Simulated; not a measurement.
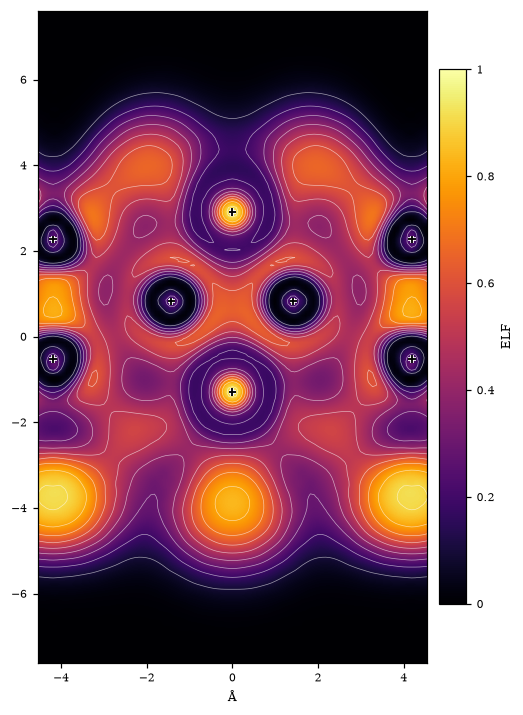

The ELF on a plane through atoms (crosses mark nuclei in the plane).

Level of theory: DFT PBEsol, scalar-relativistic, plane waves, PAW.

Candidates:
A. MgAl8Cu4 (slab), a = 4.83 Å, b = 4.88 Å, c = 26.13 Å, α = 90.00°, β = 90.00°, γ = 119.67°. Computed without spin polarisation.
B. MoS2 (slab), a = 3.14 Å, b = 6.54 Å, c = 26.90 Å, α = 90.00°, β = 90.00°, γ = 103.90°. Computed without spin polarisation.
C. Al2Cu (slab), a = 4.83 Å, b = 4.88 Å, c = 24.13 Å, α = 90.00°, β = 90.00°, γ = 119.67°. Computed without spin polarisation.

Question: Which candidate gave the map?

Answer: Candidate C: Al2Cu on the (110) plane of the calculation cell, a cut from vacuum to vacuum, which holds Cu and Al. Al–Cu (2.53 Å): the ELF peaks at about 0.60 between the atoms.

Cost: 3 timed runs behind this (PBEsol relaxation; inputs of 12 to 15 atoms) needed 2 to 6.7 min of wall time each, on 2 threads of Arm Neoverse V1 or Arm Neoverse V2. The hosts were shared, so the times are rough. The program was a development build.
